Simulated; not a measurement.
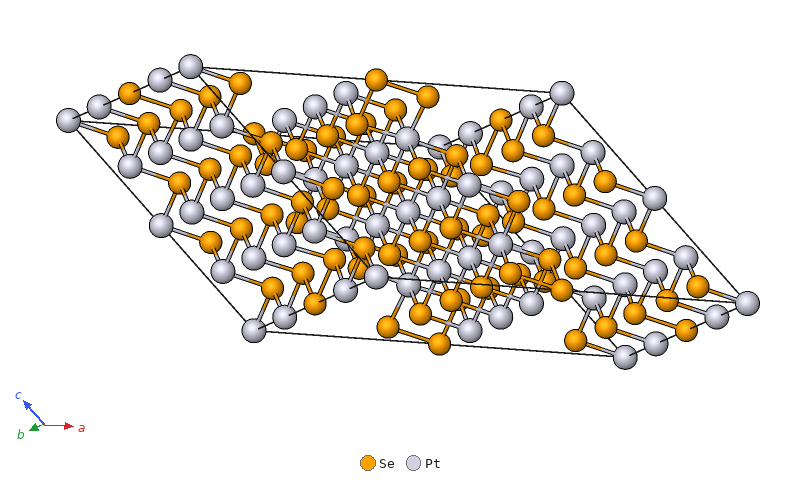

Crystal structure, ball-and-stick style, seen from a general direction. The lines enclose the conventional unit cell; boundary atoms appear with their images.

Characterise what is shown.

The solid is Pt$_{5}$Se$_{11}$. It is base-centred monoclinic, space group C2/m (No. 12). With Z = 6, the cell contains 30 Pt, 66 Se. Pt bonds to six Se in a distorted octahedral arrangement. Coordination numbers (contacts within bonding distance): Se 3 to 6 (mean 3.1). The contacts within bonding distance build Pt5Se11 layers parallel to (100).

The model was built from a structure listed in the Materials Project, repeated into a supercell with a point defect put in. The atoms were relaxed in a fixed cell with DFT PBE, scalar-relativistic, plane waves, PAW.

Run time: the PBE relaxation behind this (48 atoms in its input) needed 6.6 min of wall time on 4 threads of Arm Neoverse V2, with a peak memory of 7.4 GiB. The host was shared, and the program was a development build.
